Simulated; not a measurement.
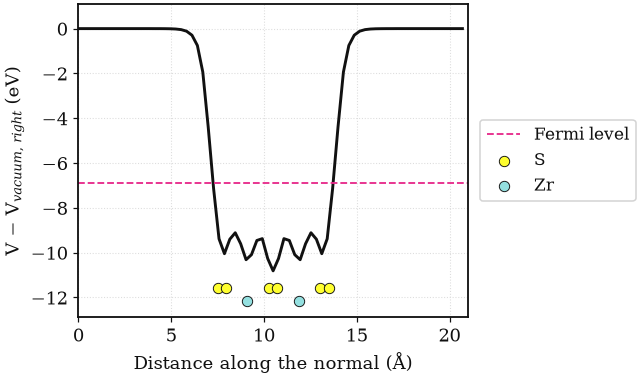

Plane-averaged electrostatic potential energy of an electron across the slab; circles at the bottom mark the heights of the atoms. System: a (101) slab cut from ZrS₂ (P-3m1), of composition ZrS₃ (not the bulk's), ended by S planes, 8 atoms in the cell, repeats removed: 1. Computed with an electronic-structure code: DFT PBEsol, scalar-relativistic, plane waves, PAW, no spin polarisation, 8×4×1 k mesh, 420 eV cutoff, Gaussian smearing of 0.05 eV.

The work function is 6.88 eV, the same on both faces. The two vacuum levels agree, so the slab has no net dipole along its normal. The outermost atoms are 6.0 Å apart, which leaves 15.0 Å of vacuum in a cell 21.0 Å high.

The atoms aren't at rest in this cell (largest force 1.1 eV/Å), so the relaxed material can differ.

The PBEsol single point behind this (8 atoms in its input) took 17 s on one thread of Intel Xeon Platinum 8559C (Emerald Rapids), with a peak memory of 0.72 GiB. The host was shared, and the program was a development build.
